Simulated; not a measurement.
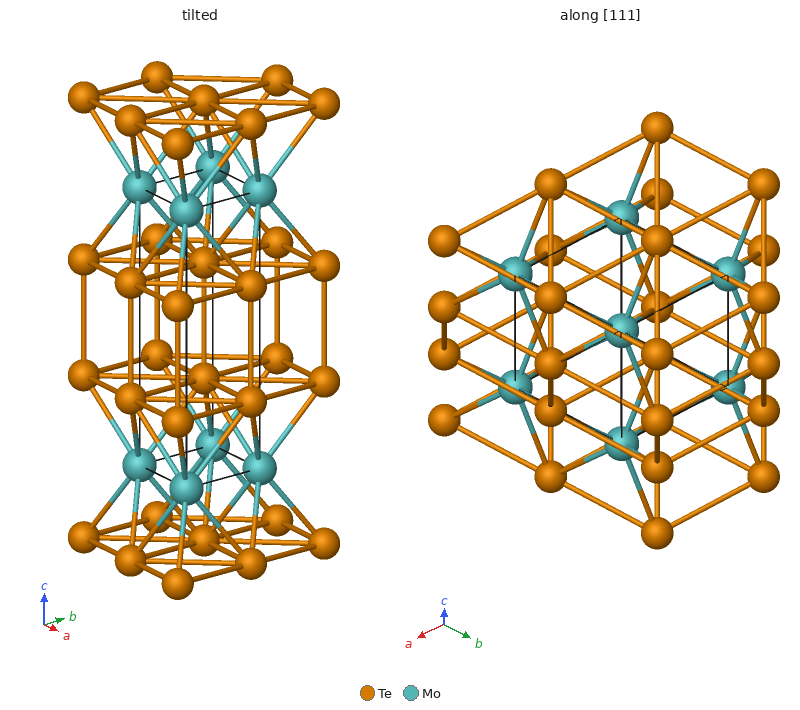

Shown here is a ball-and-stick view of the crystal, taken slightly off an axis and along [111]. Atoms at the boundary of the conventional unit cell (the box) are drawn once for each face, edge or corner they touch. Some neighbours outside the box are added.

Summary of the structure:

The material is Te$_{2}$Mo. The structure has P-6m2 (No. 187) symmetry and a primitive hexagonal lattice. Cell content 2 Te, 1 Mo; Z = 1. Te is linked to seven Te and three Mo. Each Mo has six Te in a distorted trigonal prismatic arrangement. Some metal-metal contacts may not be counted. The bonds build a three-dimensional framework.

Starting structure: a structure listed in the Materials Project. It was relaxed with DFT r2SCAN, scalar-relativistic, plane waves, PAW under a constraint or pressure on the cell, so some stress remains.

At this level of theory the cell isn't at rest (compressed, at 90 GPa), so its distances can differ from those at equilibrium, the more so the softer the solid.

The run behind this (3 atoms in its input) needed 2.1 min on one thread of Intel Xeon 6975P-C (Granite Rapids), with a peak memory of 0.62 GiB. The command was `dft run input.yaml --threads 1 --pin off --max-ram 2560MiB --backend cpu --events-out ev --progress --plain --runs-dir out`. The host was shared, and the program was a development build.
